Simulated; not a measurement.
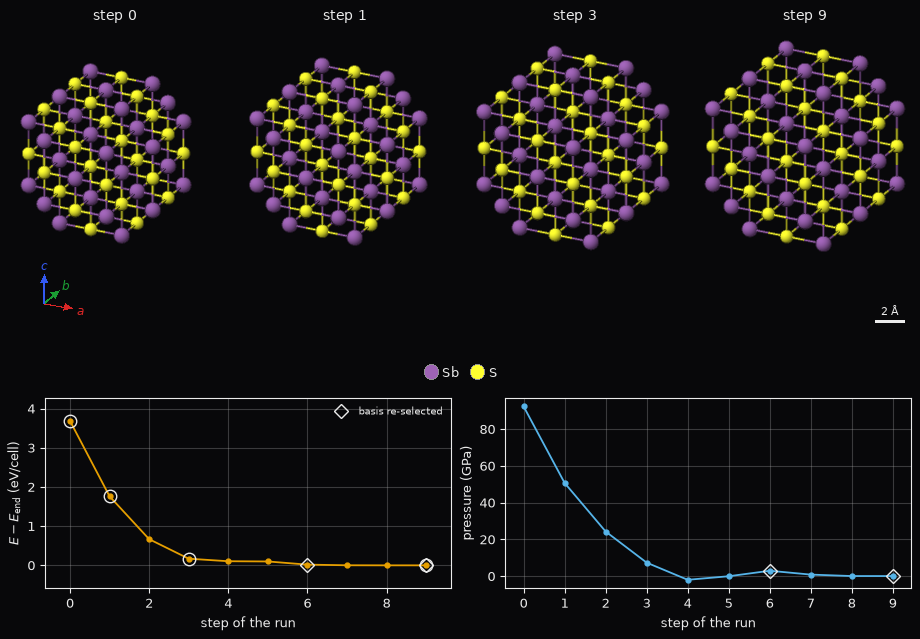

Frames of a relaxation of crystalline SbS (a generated structure, set up in Fm-3m) (coarse preliminary run), marked on the history of the run. Style: ball-and-stick. Shown: the conventional cell (4 times the calculation's cell), from a free direction. Lengths and directions refer to the drawn axes.

Case: Y → Sb on all its sites, cell and atoms relaxed.

Computed with DFT PBE, scalar-relativistic, plane waves, PAW. (plane-wave cutoff 420 eV; k-point mesh 8 × 8 × 8; occupations gaussian; smearing width 0.1 eV; no spin polarisation; cell and atoms relaxed; force threshold 0.05 eV/Å; at most 60 steps)

Describe the path.

Answer. The atoms keep their places relative to the cell (all moves are under 0.005 Å). Cell: a = b = c 4.865 → 5.790 Å (+19.0 %). Volume +68.5 %. Near-neighbour distances that change, for instance: S–Sb 2.433 → 2.895 Å. The space group stays Fm-3m (No. 225). Over 7 accepted moves (9 points after the start) the energy falls by 3.688 eV per cell of the calculation. All forces vanish by symmetry, so only the cell relaxes. The pressure goes from 92.38 to 0.10 GPa. The SCF was repeated twice at an unchanged geometry on a basis and grid sized afresh for the cell, which shifted the energy by 80.9 meV per cell of the calculation at most. The run took roughly 13 core-seconds on a shared host. Energy changes below include the shifts from bases selected anew. From step 0 to 1: volume +15.3 %, energy −1.925 eV per cell of the calculation. From step 1 to 3: volume +30.6 %, energy −1.594 eV per cell of the calculation. From step 3 to 9: volume +11.9 %, energy −0.170 eV per cell of the calculation.

```json
{"step": "0", "E − E(0), meV/atom": "0.00", "pressure, GPa": "92.38", "volume, Å³/atom": "14.398", "note": ""}
{"step": "1", "E − E(0), meV/atom": "-962.37", "pressure, GPa": "50.73", "volume, Å³/atom": "16.607", "note": ""}
{"step": "2", "E − E(0), meV/atom": "-1509.93", "pressure, GPa": "24.33", "volume, Å³/atom": "19.033", "note": ""}
{"step": "3", "E − E(0), meV/atom": "-1759.25", "pressure, GPa": "7.40", "volume, Å³/atom": "21.683", "note": ""}
{"step": "4", "E − E(0), meV/atom": "-1791.69", "pressure, GPa": "-1.93", "volume, Å³/atom": "23.731", "note": ""}
{"step": "5", "E − E(0), meV/atom": "-1794.59", "pressure, GPa": "0.00", "volume, Å³/atom": "23.276", "note": ""}
{"step": "6", "E − E(0), meV/atom": "-1835.03", "pressure, GPa": "2.98", "volume, Å³/atom": "23.276", "note": "same geometry, new basis"}
{"step": "7", "E − E(0), meV/atom": "-1843.22", "pressure, GPa": "0.90", "volume, Å³/atom": "23.971", "note": ""}
{"step": "8", "E − E(0), meV/atom": "-1844.07", "pressure, GPa": "0.11", "volume, Å³/atom": "24.262", "note": ""}
{"step": "9", "E − E(0), meV/atom": "-1844.21", "pressure, GPa": "0.10", "volume, Å³/atom": "24.262", "note": "same geometry, new basis"}
```
